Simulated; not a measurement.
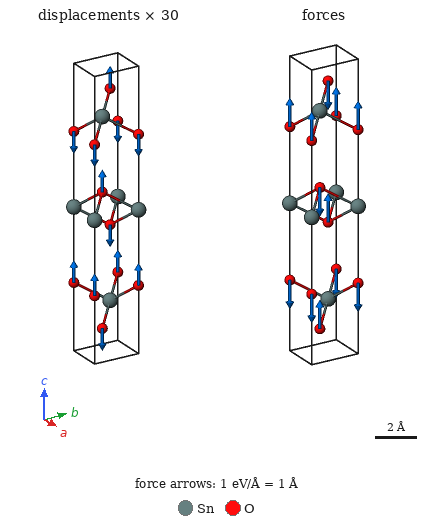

Left: a symmetric starting cell of SnO$_{2}$, with blue arrows for the displacements applied to it (without the part that the change of the cell carries along). Right: the displaced structure with the computed forces. Besides, the cell is strained by +2.5 % along c and +5.5 % across it (volume +14.1 %). The picture is a ball-and-stick view of the conventional cell (3 times the calculation's cell), seen slightly off an axis. Lengths and directions refer to the drawn axes.

These are results of an electronic-structure code, DFT PBE, scalar-relativistic, plane waves, PAW, not measurements. (plane-wave cutoff 420 eV; k-point mesh 12 × 12 × 12; occupations gaussian; smearing width 0.02 eV; no spin polarisation)

**Where do the forces point?**

The O atoms are displaced by 0.04 Å relative to the cell. No relaxation follows. The starting cell wasn't computed here and needn't be at equilibrium, so the pressure needn't be due to the change alone. The pressure is −16.4 GPa (not all of it need come from the change, since the unchanged cell can be under pressure at this level too). The principal stresses (compression positive) are −10.6 GPa along c and −19.4 GPa across it. The largest forces, 1.5 eV/Å, act on 2 O atoms of the calculation's cell. The forces point straight back along the displacements (cosine −1.00). Some distances before and after: O–Sn 2.125 → 2.246 Å. The space group stays R-3m (No. 166).

Time and hardware: the PBE single point behind this (3 atoms in its input) needed 7.9 s of wall time on one thread (processor not recorded). The program was a development build.
